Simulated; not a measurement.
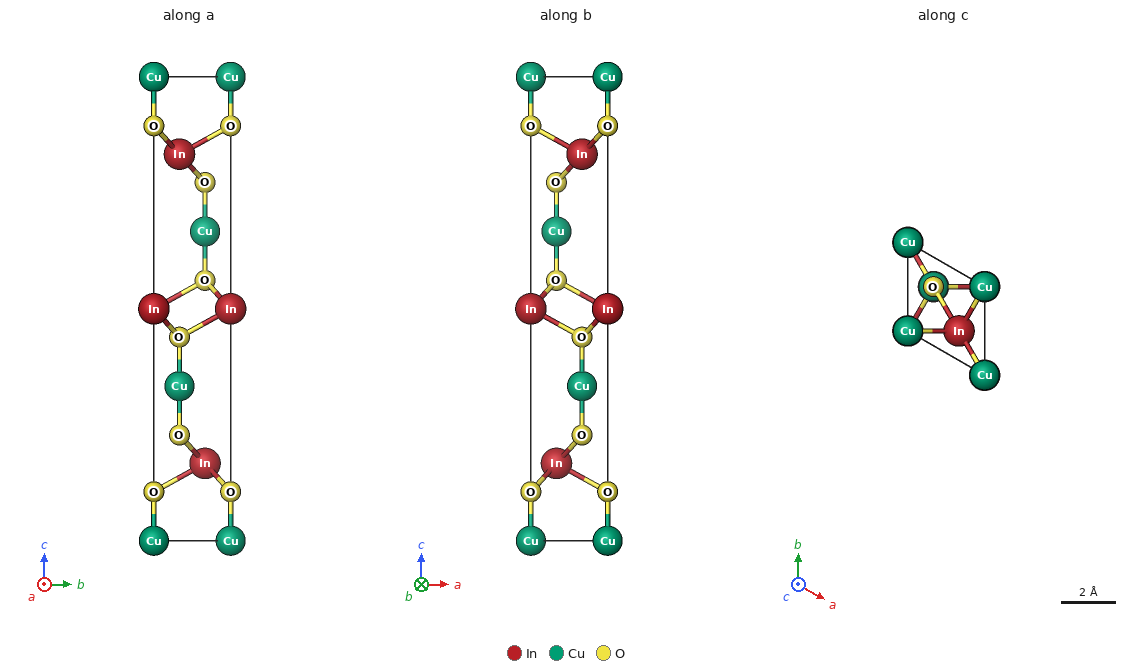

The crystal in a ball-and-stick representation, seen along the a axis, along the b axis and along the c axis. The frame is the conventional unit cell; atoms at its boundary are shown with their periodic copies.

Bonds are drawn for Cu–O up to 2.30 Å, In–O up to 2.70 Å (cut-off distances).

The composition is InCuO₂.

Q: Which prototype does it follow?

A: Delafossite (3R) type.

Q: Which atoms are bonded to O?

A: Each O has three In and one Cu in a distorted tetrahedral arrangement (about 2.2 Å to In, 1.8 Å to Cu).

Q: Does the bonding give isolated units, chains, sheets or a framework?

A: The bonds build a three-dimensional framework.

The structure comes from a structure as deposited in the Crystallography Open Database. Earlier steps of the study may have refined or changed the cell and positions. An electronic-structure calculation with the program was run on it.

The PBEsol single point behind this (4 atoms in its input) took 0.66 s of wall time on 4 threads (processor not recorded). The command was `dft run input.yaml --threads 4 --pin off --max-ram 3686MiB --backend cpu --events-out ev --progress --plain --runs-dir out`. The program was a development build.
